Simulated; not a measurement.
## Single-point calculation of InSe

InSe (slab, 8 atoms in the cell), computed with DFT PBE+D3(BJ), scalar-relativistic, plane waves, PAW, PAW set soft_1, no spin polarisation.

The structure derives from an entry of the Crystallography Open Database. Figures and captions count atoms from 1; the log counts them from 0 in places.

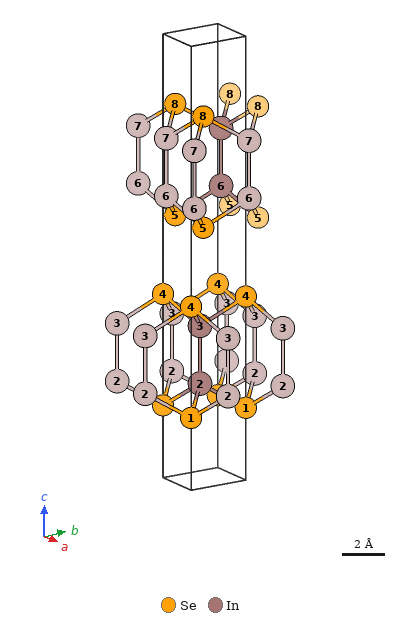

Figure 1. The structure (ball-and-stick view of the cell of the calculation, with the vacuum cut short, seen slightly off an axis; neighbours outside the cell are drawn fainter; atoms are numbered from 1 in the order of the input). Near neighbours in the crystal (not all of them lie inside the picture): Se has 3 In at 2.66 Å; In has 1 In at 2.79 Å and 3 Se at 2.66 Å.

Results in brief

| quantity | value |
| --- | --- |
| outcome | converged |
| electrons treated | 116 |
| free energy | −44274.1216 eV |
| vacuum level above the Fermi level, top face | 5.14 eV |
| vacuum level above the Fermi level, bottom face | 5.14 eV |
| Fermi energy | 2.147 eV |
| gap on the k-point mesh | 1.23 eV |
| vacuum level above the Fermi level (upper face) | 5.14 eV |
| largest force (length of the vector) | 0.037 eV/Å |
| hardware | 1 thread of AMD EPYC (Zen 5), 32 GiB of memory available, shared host |
| wall time | 46 s |
| peak memory | 1.1 GiB |

Remarks

Warnings of the run: the exchange-correlation potential is rough where the density is thin.

Input file
```yaml
crystal:
  lattice:
    - [4.0266103962, 0.0, 0.0]
    - [-2.0133051981, 3.4871468942, 0.0]
    - [0.0, 0.0, 28.270710502]
  atoms:
    - { symbol: Se, position: [0.0, 0.0, 0.1591753415] }
    - { symbol: In, position: [0.6666666667, 0.3333333333, 0.204997989] }
    - { symbol: In, position: [0.6666666667, 0.3333333333, 0.3038451602] }
    - { symbol: Se, position: [0.0, 0.0, 0.349667733] }
    - { symbol: Se, position: [0.0, 0.2222222222, 0.480898959] }
    - { symbol: In, position: [-0.6666666667, -0.1111111111, 0.5267216065] }
    - { symbol: In, position: [-0.6666666667, -0.1111111111, 0.6255687776] }
    - { symbol: Se, position: [0.0, 0.2222222222, 0.6713913504] }
basis:
  ecutwfc: 420
kpoints:
  mp_grid: { grid: [9, 9, 1] }
hamiltonian:
  xc: pbe
  pseudopotentials: { kind: paw, paw: { folder: soft_1 } }
  dispersion: d3bj
scf:
  occupations: { method: gaussian, width: 0.05 }
output:
  forces: true
  eigenvalues: true
  write_density: true
  write_potential: true
  elf: true
  volumetric_format: npy
efield:
  axis: 3
  dipole_correction: true
  ramp_width: 0.04
```

Launched with:
```bash
dft run input.yaml --threads 1 --pin off --max-ram 3072MiB --backend cpu --events-out ev --progress --plain --runs-dir out
```

Output
```
Engine: dft, x86_64-unknown-linux-gnu
Pseudopotentials: kind: paw
Pseudopotential: Se, paw, valence charge 16, recommended cutoff 420 eV (normal), [file]
Pseudopotential: In, paw, valence charge 13, recommended cutoff 420 eV (normal), [file]
Functional definition: PBE
  parameter kappa = 0.804
  parameter beta = 0.06672455060314922
  exchange = pbe_x(kappa = kappa, mu = beta*pi^2/3)
  correlation = pbe_c(beta = beta)
Crystal: 8 atoms, lattice volume = 396.960 Å³
Basis set: ecut = 420 eV, 7811 PW (Γ), exchange–correlation on 54×54×384 points (8 copies of the dense FFT grid, shifted against one another)
Bands: 70, of which v1, the nominal top of the filled ones, is band 58 counted from 1 (57 counted from 0)
Symmetry: 1 space group operations
k-points: 41 of 81 (time reversal used)
Non-local potential: Se, projectors of the file, l = 0: 2, l = 1: 2, l = 2: 3, l = 3: 1
Non-local potential: In, projectors of the file, l = 0: 2, l = 1: 2, l = 2: 2, l = 3: 1
PAW form: soft (Blöchl's): semilocal exchange-correlation on the pseudo side does not see the compensation charge
PAW one-centre angular grid: Se, 590 points (default); XC on 64 Gauss nodes
PAW one-centre angular grid: In, 590 points (default); XC on 64 Gauss nodes
Initial density: superposition of atomic densities (neutral atoms: chi_scale 0, normalization atom)
Initial wavefunctions: pseudopotential atomic-orbital guess
Functional: x = pbe(κ = 0.804, μ = 0.2195149727645171), c = pbe(β = 0.06672455060314922)
SCF iter   1: F=—  HF=-44275.040801 eV  |F-HF|=—  |Δ(HF+E_count)|=         —  Δρ=2.26e-2  dr2=3.97e0  ethr=3.10e-3  p=-0.000 e·Å  D=-2.03e-6 V/Å  ΔV_dip=0.00 eV  dr2_dipole=5.20e-10  V_vac-E_F(+/−)=5.67/5.67 eV  ⟨swp⟩=7.0  Hψ=12006  notcnv=0  defer=13
efield: sawtooth ramp at fractional position 0.8953 (placed from the atoms, in the widest stretch of the axis that holds none; the zero of the levels goes with the place), width 0.0400; the density the first Hamiltonian is built on has a dipole p = -0.000 e·Å; the dipole correction subtracts the counter field D = -2.03e-6 V/Å, which shifts the + side's vacuum level by +0.00 eV against the − side's; the planar-averaged density in the ramp window peaks in size at 4.6e-6 e/Å³
preconditioner: auto → Resta (q_TF=auto, 2.223 Å⁻¹)  ε∞=2.4  [insulator: Δε(μ)=1.366 eV  Ē_g=13.572 eV  σ=0.050 eV  W_gap=1.00  n_scr=86 (ndim 8)  ℏωp=16.2 eV  f_vac=0.402  D(μ)=0.00/eV (n_scr^D=0)  ε∞_Penn≈2.4  vacuum switching on, ρ_ref=1.3e-2 e/Å³]
SCF iter   2: F=—  HF=-44274.182046 eV  |F-HF|=—  |Δ(HF+E_count)|=   8.59e-1  Δρ=1.11e-2  dr2=6.39e-1  ethr=3.10e-3  p=-0.000 e·Å  D=-6.87e-6 V/Å  ΔV_dip=0.00 eV  dr2_dipole=1.89e-8  V_vac-E_F(+/−)=5.68/5.68 eV  ⟨swp⟩=3.1  Hψ=4222  notcnv=0  defer=300
SCF iter   3: F=—  HF=-44274.120693 eV  |F-HF|=—  |Δ(HF+E_count)|=   6.14e-2  Δρ=5.92e-3  dr2=1.40e-1  ethr=5.51e-4  p=0.000 e·Å  D=3.53e-5 V/Å  ΔV_dip=-0.00 eV  dr2_dipole=1.28e-7  V_vac-E_F(+/−)=5.28/5.28 eV  ⟨swp⟩=3.4  Hψ=4219  notcnv=0  defer=300
SCF iter   4: F=—  HF=-44274.119367 eV  |F-HF|=—  |Δ(HF+E_count)|=   1.33e-3  Δρ=1.21e-3  dr2=8.27e-3  ethr=1.21e-4  p=-0.000 e·Å  D=-9.44e-5 V/Å  ΔV_dip=0.00 eV  dr2_dipole=1.13e-6  V_vac-E_F(+/−)=5.20/5.20 eV  ⟨swp⟩=2.0  Hψ=3364  notcnv=0  defer=300
SCF iter   5: F=—  HF=-44274.122720 eV  |F-HF|=—  |Δ(HF+E_count)|=   3.35e-3  Δρ=5.82e-4  dr2=1.66e-2  ethr=7.13e-6  p=0.001 e·Å  D=2.57e-4 V/Å  ΔV_dip=-0.01 eV  dr2_dipole=8.58e-6  V_vac-E_F(+/−)=5.08/5.09 eV  ⟨swp⟩=2.2  Hψ=4278  notcnv=0  defer=300
SCF iter   6: F=—  HF=-44274.121419 eV  |F-HF|=—  |Δ(HF+E_count)|=   1.30e-3  Δρ=2.44e-4  dr2=1.27e-3  ethr=7.13e-6  p=-0.000 e·Å  D=-8.84e-5 V/Å  ΔV_dip=0.00 eV  dr2_dipole=9.46e-7  V_vac-E_F(+/−)=5.16/5.15 eV  ⟨swp⟩=1.8  Hψ=3142  notcnv=0  defer=300
SCF iter   7: F=—  HF=-44274.121481 eV  |F-HF|=—  |Δ(HF+E_count)|=   6.20e-5  Δρ=8.59e-5  dr2=4.16e-5  ethr=1.10e-6  p=0.000 e·Å  D=3.42e-5 V/Å  ΔV_dip=-0.00 eV  dr2_dipole=1.63e-7  V_vac-E_F(+/−)=5.14/5.14 eV  ⟨swp⟩=1.7  Hψ=3064  notcnv=0  defer=300
SCF iter   8: F=—  HF=-44274.121598 eV  |F-HF|=—  |Δ(HF+E_count)|=   1.17e-4  Δρ=2.36e-5  dr2=6.11e-6  ethr=3.59e-8  p=-0.000 e·Å  D=-1.76e-4 V/Å  ΔV_dip=0.00 eV  dr2_dipole=3.99e-6  V_vac-E_F(+/−)=5.14/5.14 eV  ⟨swp⟩=2.0  Hψ=4921  notcnv=0  defer=300
SCF iter   9: F=—  HF=-44274.121599 eV  |F-HF|=—  |Δ(HF+E_count)|=   1.16e-6  Δρ=1.61e-5  dr2=6.95e-6  ethr=5.27e-9  p=0.000 e·Å  D=2.22e-4 V/Å  ΔV_dip=-0.01 eV  dr2_dipole=6.35e-6  V_vac-E_F(+/−)=5.14/5.14 eV  ⟨swp⟩=2.0  Hψ=4772  notcnv=0  defer=300
SCF iter  10: F=—  HF=-44274.121598 eV  |F-HF|=—  |Δ(HF+E_count)|=   8.70e-7  Δρ=7.02e-6  dr2=6.31e-7  ethr=5.27e-9  p=0.000 e·Å  D=5.95e-5 V/Å  ΔV_dip=-0.00 eV  dr2_dipole=4.66e-7  V_vac-E_F(+/−)=5.14/5.14 eV  ⟨swp⟩=1.9  Hψ=2821  notcnv=0  defer=300
SCF iter  11: F=-44274.121598 eV  HF=-44274.121598 eV  |F-HF|=7.90e-8  |Δ(HF+E_count)|=   2.86e-8  Δρ=3.05e-6  dr2=8.65e-8  ethr=8.62e-11  p=0.000 e·Å  D=2.02e-5 V/Å  ΔV_dip=-0.00 eV  dr2_dipole=5.51e-8  V_vac-E_F(+/−)=5.14/5.14 eV  ⟨swp⟩=16.7  Hψ=22865  notcnv=0
SCF 1 converged in 11 iterations: F = -44274.121598 eV  dr2 = 8.65e-8
  greatest PAW one-centre occupation: 1.000 electrons in one spin orbital (limit 2), on the Se atom at site 4 (counted from 0), in its partial waves of l = 2
```

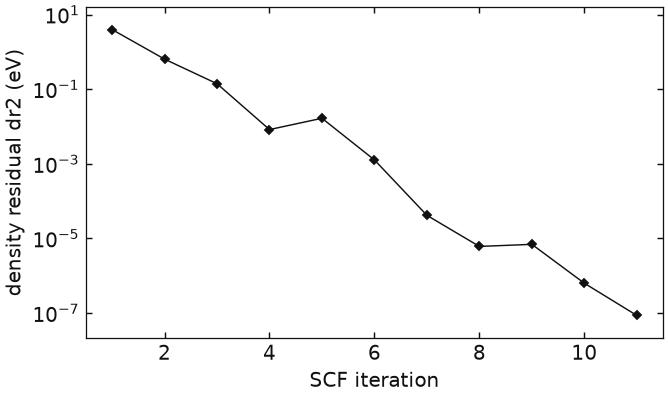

Figure 2. Convergence of the self-consistent field: density residual dr2 against the SCF iteration. The residual comes down, with one marked jump up, by a factor of about 2, at step 5.

```
WARN: The output density's exchange-correlation potential varies sharply where the density is thin. Do not read a vacuum level from v_tot or v_xc, or from such a field of the output density. On a cell that repeats whose density bears no net charge and no dipole along the vacuum's axis use v_es (v_loc + v_h of the components); under efield.dipole_correction with no amplitude use v_es + v_field, which holds any external_charges[].barrier, or the levels of the report's work_function block, which leave it out; under a non-zero efield.amplitude the vacuum is tilted and has no level; on a cell that repeats and bears such a dipole with no correction it is tilted too, and efield.dipole_correction with no amplitude gives each side of its ramp a level where efield: is served; in a cell that repeats whose density bears a net charge (total_charge, or a fill off its count) it is curved and has none; of a slab under crystal.periodic whose density bears no net charge use v_es, which has a level on each side, short of where the two are joined; of another it falls or rises all the way out and has none; of a slab beside external_charges read slab_vacuum_level instead, which it has where they leave it neutral. The grid or the basis barely resolves most such structure, and the values can differ between equally converged runs; as a rule a tighter scf.convergence.dr2_threshold does not remove it. Where the density itself ripples (under the LDA too) a higher basis.ecutwfc lessens it. The files hold the spikes' plane waves up to the density's cutoff. Files: v_tot_of_output_density and the like, and their columns of v_z.tsv (output.write_potential); v_xc_of_output_density and the like, and their columns of v_comp_z.tsv (output.write_potential_components). Measured: with its Gaussian average of σ = 0.25 Å subtracted twice, the exchange-correlation potential is over 0.1 eV at 2 of the grid points where the equally averaged density (valence and model cores) is under 1e-3 e/Å³, and 0.119 eV at the most among them, at an averaged density of 1.3e-8 e/Å³. See output.write_potential in the manual, Limitations
SCF converged after 11 iterations
Free energy (F): -44274.121598 eV
Harris-Foulkes:  -44274.121598 eV  (|F-HF|=7.90e-8)
Internal energy: -44274.121598 eV  (E = F + TS)
E sigma→0 (E₀):  -44274.121598 eV
Fermi energy:    2.146877 eV
Dipole field:    D = -0.000204 V/Å  (p = -0.000447 e·Å, saw-weighted, corrected)
Work function:   Φ+ = 5.1416 eV   Φ− = 5.1359 eV
Levels:          The Fermi level and band energies are counted from a zero that moves with the ramp; work functions are not
--- Per-component energies (eV) ---
  E_band       = -2425.439694
  E_kinetic    = 1314.476722
  E_local      = -75916.789096  (includes V_loc(G=0)·N_el)
  E_nonlocal   = -108.723697
  E_hartree    = 37432.664856
  E_xc         = -910.425146
  E_vxc        = -716.546709  (∫ρ·V_xc dr)
  E_paw        = -25358.682388  (= ΣΔE_a)
  E_vpaw       = -1863.184213  (= ΣTr[D̂ρ^β])
  E_aug_tail   = -0.000886  (compensation charges beyond the density's cutoff)
  E_efield     = 0.000000  (sawtooth field / dipole correction)
  E_vefield    = 0.000000  (∫n·V_field dr)
  E_ewald      = 19275.325518
  E_disp       = -1.967482  (pairwise vdW)
  E_smearing   = -0.000000  (= −TS)
  E_closure    = -0.000000  (closes the sum)
  Σ components = -44274.121598   (vs F -44274.121598, Δ=0.00e0)
--- Forces (eV/Å), atoms counted from 1 ---
  atom   1  Se     0.00032175    -0.00074560     0.00324671
  atom   2  In     0.00090673    -0.00200347    -0.00109693
  atom   3  In     0.00011607     0.00342843     0.01703546
  atom   4  Se     0.01131727    -0.02201964     0.02696237
  atom   5  Se    -0.01131671     0.02201930    -0.02679098
  atom   6  In    -0.00011596    -0.00342923    -0.01718925
  atom   7  In    -0.00090691     0.00200380     0.00094275
  atom   8  Se    -0.00032186     0.00074580    -0.00307150
  max |Σ_I F_I| component: 3.86e-5 eV/Å
--- Band table (eV; the first three rows and the last of 41) ---
  k-point 0: bands = ["-45.3648", "-45.3648", "-45.3647", "-45.3647", "-45.3466", "-45.3466", "-45.3460", "-45.3460", "-45.3388", "-45.3388", "-45.3387", "-45.3387", "-45.3290", "-45.3288", "-45.3179", "-45.3179", "-45.3173", "-45.3173", "-45.3072", "-45.3066", "-12.7210", "-12.7207", "-12.5362", "-12.5359", "-12.5357", "-12.5354", "-12.4535", "-12.4535", "-12.4533", "-12.4533", "-12.4445", "-12.4445", "-12.4441", "-12.4441", "-12.2695", "-12.2693", "-12.2692", "-12.2690", "-12.2388", "-12.2374", "-11.2576", "-11.2007", "-11.1082", "-11.0670", "-4.1087", "-4.0131", "-1.9108", "-1.6175", "0.8041", "0.8244", "0.8295", "0.8506", "0.8993", "0.9024", "0.9053", "0.9254", "0.9620", "1.4840", "2.7622", "3.1836", "4.1006", "4.1788", "6.3551", "6.3576", "6.3723", "6.3744", "6.8205", "7.0122", "7.4910", "7.6250"]
  k-point 1: bands = ["-45.3648", "-45.3648", "-45.3646", "-45.3646", "-45.3466", "-45.3465", "-45.3460", "-45.3459", "-45.3388", "-45.3388", "-45.3387", "-45.3387", "-45.3290", "-45.3288", "-45.3179", "-45.3179", "-45.3173", "-45.3173", "-45.3072", "-45.3066", "-12.7204", "-12.7200", "-12.5761", "-12.5750", "-12.5345", "-12.5342", "-12.4974", "-12.4963", "-12.4489", "-12.4486", "-12.4457", "-12.4454", "-12.4378", "-12.4374", "-12.2972", "-12.2965", "-12.2705", "-12.2702", "-12.1995", "-12.1991", "-11.1348", "-11.0789", "-10.9917", "-10.9515", "-4.0420", "-3.9540", "-1.9257", "-1.6883", "0.0838", "0.2045", "0.2523", "0.3630", "0.6606", "0.7005", "0.7672", "0.7915", "1.0841", "1.5244", "3.3634", "3.6677", "4.6862", "4.7672", "5.7343", "5.7966", "6.4743", "6.4797", "6.8885", "6.9892", "7.1793", "7.2920"]
  k-point 2: bands = ["-45.3648", "-45.3648", "-45.3646", "-45.3646", "-45.3466", "-45.3464", "-45.3460", "-45.3458", "-45.3388", "-45.3388", "-45.3387", "-45.3387", "-45.3289", "-45.3288", "-45.3180", "-45.3179", "-45.3174", "-45.3173", "-45.3071", "-45.3065", "-12.7327", "-12.7315", "-12.6453", "-12.6437", "-12.5907", "-12.5884", "-12.5326", "-12.5323", "-12.4571", "-12.4568", "-12.4257", "-12.4255", "-12.4185", "-12.4181", "-12.3166", "-12.3161", "-12.2730", "-12.2727", "-12.1574", "-12.1571", "-10.8251", "-10.7705", "-10.6954", "-10.6577", "-3.9155", "-3.8548", "-2.1854", "-2.0987", "-0.9159", "-0.7719", "-0.5079", "-0.1989", "0.3261", "0.3654", "0.4638", "0.4924", "1.1045", "1.4262", "3.9593", "4.0786", "4.3753", "4.5009", "6.0409", "6.0481", "6.2924", "6.3500", "6.6137", "6.6371", "7.3605", "7.5011"]
  k-point 40: bands = ["-45.3647", "-45.3647", "-45.3645", "-45.3645", "-45.3465", "-45.3463", "-45.3459", "-45.3457", "-45.3389", "-45.3389", "-45.3387", "-45.3387", "-45.3289", "-45.3287", "-45.3180", "-45.3179", "-45.3174", "-45.3173", "-45.3071", "-45.3065", "-12.8112", "-12.8077", "-12.7062", "-12.7029", "-12.6655", "-12.6651", "-12.5391", "-12.5388", "-12.4643", "-12.4640", "-12.3965", "-12.3963", "-12.3891", "-12.3887", "-12.3274", "-12.3269", "-12.2796", "-12.2793", "-12.1134", "-12.1131", "-10.2544", "-10.1966", "-10.1483", "-10.1135", "-4.0669", "-4.0407", "-3.1832", "-3.1399", "-1.3644", "-1.2074", "-0.5678", "-0.5052", "-0.4520", "-0.3956", "-0.2370", "0.0084", "0.6240", "0.8183", "3.8645", "3.9489", "4.0790", "4.1232", "5.8728", "5.9131", "5.9906", "6.0915", "6.2936", "6.3286", "8.0467", "8.2077"]
```

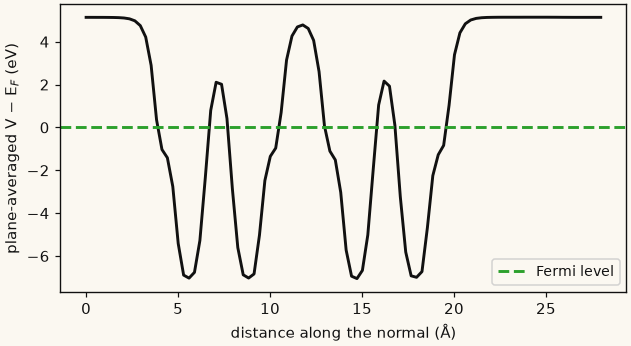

Figure 3. Plane average of the electrostatic potential energy of an electron across the cell, from the Fermi level. The vacuum level lies 5.14 eV above the Fermi level.

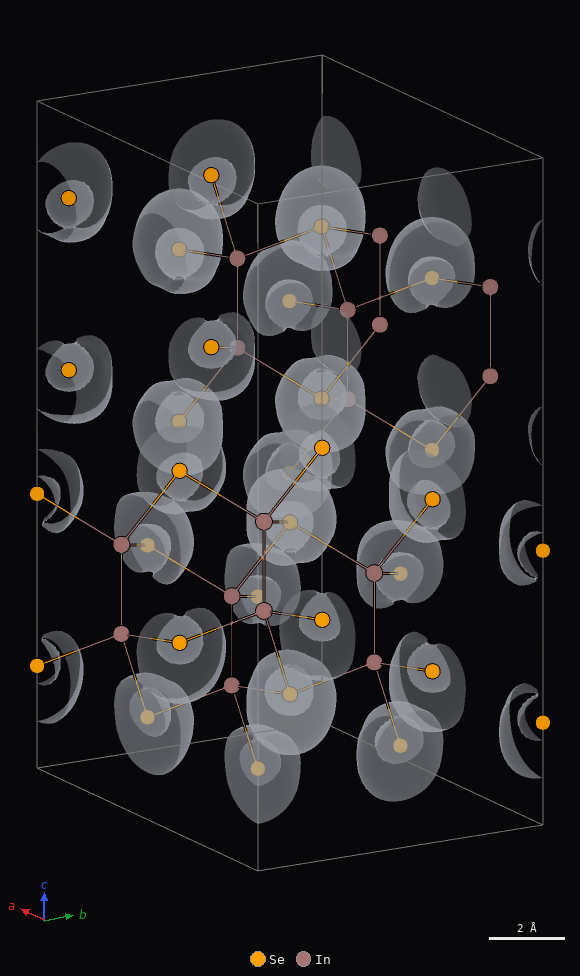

Figure 4. Isosurface of the electron localisation function at 0.7 (grey), seen at an oblique angle. Core shells and regions of very low density are left out. Sticks mark near contacts. Counts are for one cell; the picture repeats the cell along the surface. Profiles from the grid: In–Se (2.66 Å): the ELF is about 0.50 at the midpoint. In–In (2.79 Å): the ELF is about 0.55 at the midpoint. The plotted fields are those of the smooth pseudo-waves, so they aren't physical inside the PAW spheres.

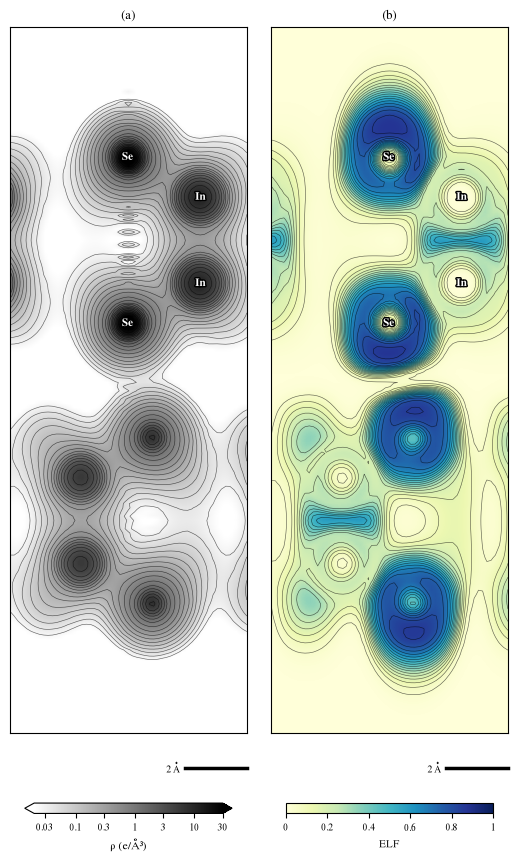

Figure 5. (a) valence pseudo-density; (b) ELF on the (110) plane of the calculation cell, a cut from vacuum to vacuum. Atoms in the plane: Se and In. In–Se (2.66 Å): ρ at the midpoint is about 0.39 e/Å³; the ELF is about 0.50 at the midpoint. In–In (2.79 Å): the density is about 0.33 e/Å³ at the midpoint; the ELF is about 0.55 at the midpoint. The density dies away to nearly zero in the vacuum.
